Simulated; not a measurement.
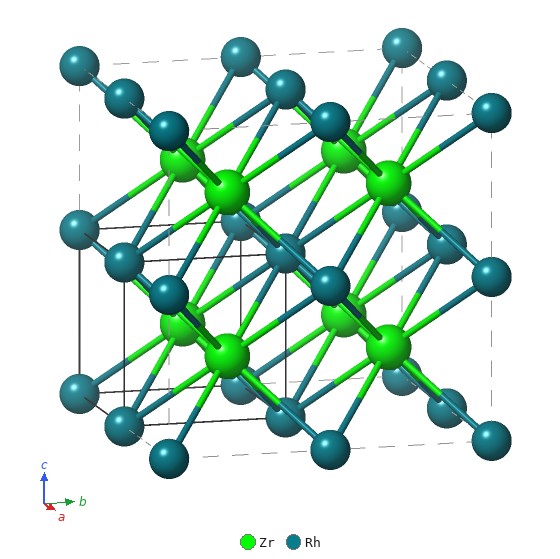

We look at a ball-and-stick model of the crystal slightly off an axis. The conventional unit cell (solid box) is repeated to 2×2×2 cells. Cell: a = 3.228 Å, b = 3.228 Å, c = 3.228 Å, α = 90.00°, β = 90.00°, γ = 90.00°.

The stoichiometry is ZrRh. The lattice is primitive cubic and the space group Pm-3m (No. 221). The prototype is caesium chloride (CsCl, B2) type. One cell contains 1 Zr, 1 Rh, 2 atoms in all. The Zr atoms are each bonded to eight Rh in a cubic arrangement at about 2.8 Å. Rh is linked to eight Zr in a cubic arrangement at about 2.8 Å. Not all metal-metal contacts are counted. The bonds build a three-dimensional framework.

Its origin is a structure as deposited in the Crystallography Open Database. Earlier steps of the study may have refined or changed the cell and positions. It went into a calculation with the program.

Run time: the LDA single point behind this (2 atoms in its input) needed 7.3 s of wall time on one thread (processor not recorded). The program was a development build.
